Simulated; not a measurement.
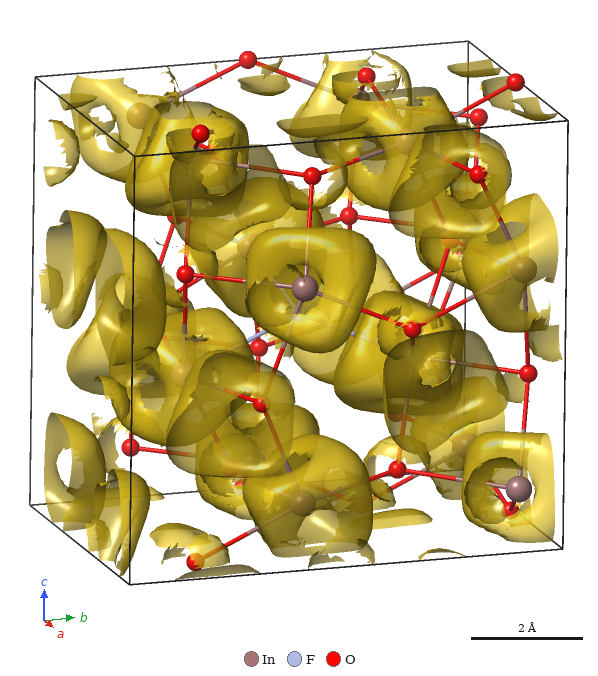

Figure 1: F on an oxygen site in In2O3 (40-site supercell, charge +1 at the neutral defect's positions). Change of density from the neutral defect, for each electron removed, positive where density is lost: yellow surfaces at +0.003, none at −0.003 1/Å³, in the supercell (defect at the centre) seen slightly off an axis (the regions close to the nuclei are left out). Cores are masked to 0.9 Å (In), 0.6 Å (F) and 0.6 Å (O).

Host space group R-3c; k mesh 3×3×3, Gaussian smearing of 0.05 eV; spin-polarised; the charge is compensated by a uniform background, with no correction for the cell's size. Periodic copies of the defect are only 8.0 Å apart, so its states may overlap. The defect started at one place with small seeded moments; other sites and spin states weren't tried.

The calculation used an electronic-structure code, DFT PBE, scalar-relativistic, plane waves, PAW.

The plotted fields are those of the smooth pseudo-waves, so they aren't physical inside the PAW spheres.

> Does the defect hold the charge?

The map is the change of the whole density, so it holds the host's screening as well as the carrier: under 10 % of it stands above the even share that like atoms far from the site hold, and about 15 % lies on the five atoms within 2.5 Å of the site, out of 40.
- Shares are sums over atomic cells sized by the Bader volumes.
- Neither charge state keeps a moment in this calculation; in the one with an odd electron count both spins share partly filled bands, which isn't shown to be the ground state.
- The neutral cell has no gap at its Fermi level: its highest electrons sit in a partly filled band, so moments needn't be whole; PBE's narrow gaps, its spreading of carriers and the small cell can add to this.

Run times: 6.4 min (charged defect), 11 s (perfect supercell) and 6.4 min (neutral defect), on 4 threads of Arm Neoverse V1 (shared host).
